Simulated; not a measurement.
Convergence test: the plane-wave cutoff (density cutoff scaled with it) is varied and all else is held.
System: Sb (I4/mmm, 1 atom in the cell).
Method: DFT, PBE, PAW with the program's default frozen-core files, scalar-relativistic; 19×19×19 k-mesh, Fermi–Dirac smearing of 0.05 eV.
ΔE is the free energy less its value at the largest setting, 800 eV.
Dashed lines or grey bands mark the tolerance: 1 meV/atom and 0.1 GPa.
The pressure holds the program's Pulay correction for the finite basis; without it, low cutoffs would be much further off.
Values: 250 eV, 350 eV, 500 eV, 600 eV and 800 eV.

**How do the results converge (to 1 meV/atom and 0.1 GPa)?**

The free energy is within 1 meV/atom of the largest setting's value from 500 eV on. It is off by 1100 meV/atom at 250 eV and 6.1 meV/atom at 350 eV (always above it). The pressure is within 0.1 GPa of the largest setting's value from 350 eV on. It is 19.54 GPa at 250 eV and 19.24 GPa at 800 eV. The smaller bases give higher energies, which fall towards the limit as the basis grows.

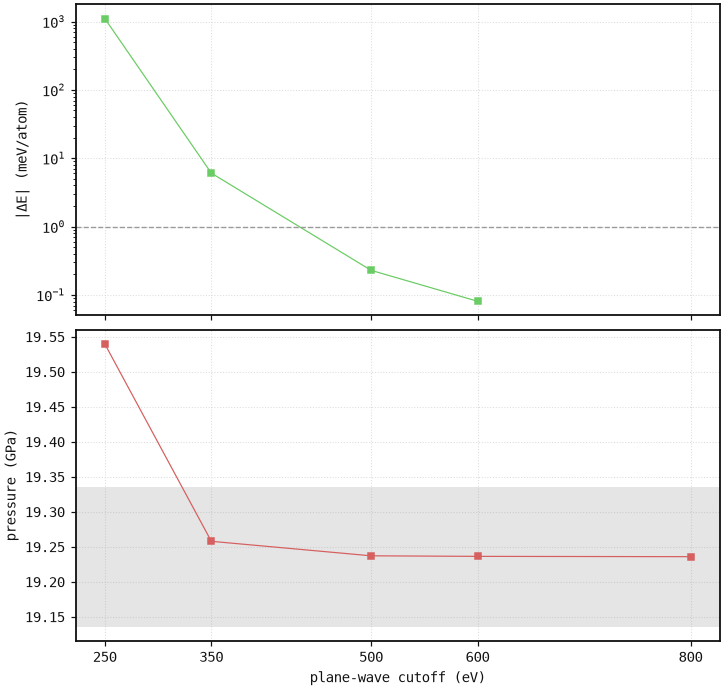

Time and hardware: 5 timed runs behind this took 2.8 to 8.3 s of wall time each (median 5.4 s), on one thread of Intel Xeon 6975P-C (Granite Rapids). Launch command: `dft run input.yaml --threads 1 --pin off --max-ram 2048MiB --backend cpu --events-out ev --progress --plain --runs-dir out`. The hosts were shared, and the program was a development build.
